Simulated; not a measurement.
System: SnS₂ (a slab or sheet, periodic in two directions).

Starting cell:
```yaml
crystal:
  lattice:
    - [3.66480, 0.00000, 0.00000]
    - [-1.83240, 3.17380, 0.00000]
    - [0.00000, 0.00000, 31.91230]
  atoms:
    - { symbol: S, position: [0.33333, 0.66667, 0.45349] }
    - { symbol: Sn, position: [0.00000, 0.00000, 0.50000] }
    - { symbol: S, position: [0.66667, 0.33333, 0.54651] }
```

Calculation: a free-standing sheet under strain in its plane, atoms relaxed at each strain, energy counts from the given unstrained cell, the sheet is isolated along c, plane waves with PAW datasets, Γ-centred k mesh. Level: PBE with D3(BJ), no spin polarisation.

- wave cutoff: 420 eV
- k mesh: 9×9×1
- occupations: Gaussian
- smearing width: 0.02 eV
- boundary: isolated
- strain kind: along y

What does the calculation give for the energy change against strain? The strain takes the values −2, 0, 2, 5 %.

The energy rises on both sides of the starting structure, which is therefore the lowest of these points. The energy change is 10.94 meV/cell at strain −2 % and 60.25 meV/cell at 5 %; the lowest computed point is at strain 0 % (0.00 meV/cell), and no other minimum shows.

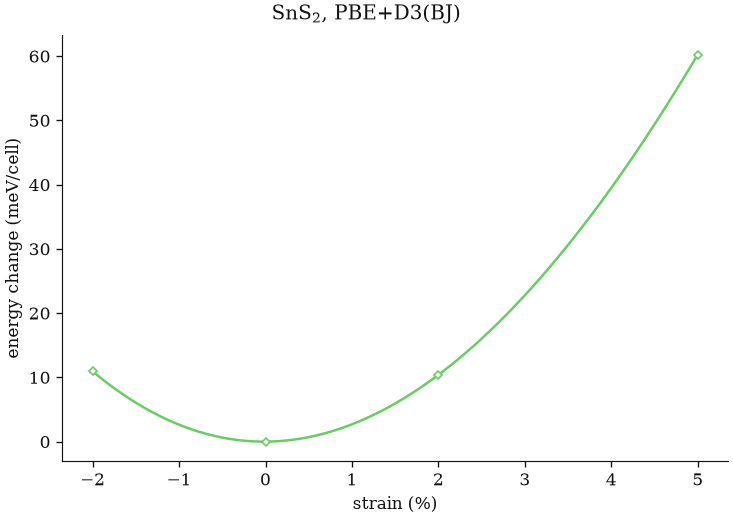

Caveats: odd k mesh can miss points on the zone edge.

Wall times with 3 atoms in the input: PBE+D3(BJ) cell relaxation, 28 s on one thread of Intel Xeon 6975P-C (Granite Rapids); PBE+D3(BJ) relaxation (3 runs), 73 to 94 s each on one thread (processor not recorded). The times give a sense of scale, and aren't a controlled comparison. Some hosts were shared, and the program was a development build.
